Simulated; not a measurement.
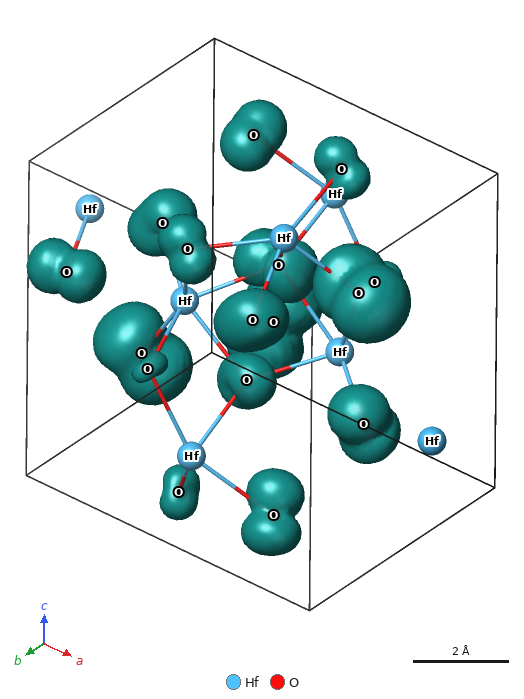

*Hf7O16 (cell charge −1, with a compensating background) (cell with a defect). Isosurface of the spin density (up minus down) at +0.02 e/Å³ (teal), seen at an oblique angle. Sticks mark near contacts.*

Spin-polarised.

Computed with DFT PBEsol, scalar-relativistic, plane waves, PAW.

Core electrons are frozen (PAW), and the valence fields are smoothed inside the atomic spheres.

### Where is the spin, and how is it ordered?

The spin density sits on O: +0.6 μB (×2) and +0.4 μB in one cell of 23 atoms, with smaller moments on other sites: O (up to +0.17 μB): parallel moments (a ferromagnetic arrangement) in this solution. The cell of the calculation (23 atoms) carries 3.0 μB of net spin moment.

The PBEsol relaxation behind this (23 atoms in its input) took 80 s on 8 threads of Arm Neoverse V1, with a peak memory of 1.9 GiB. The host was shared with other jobs. The program was a development build.
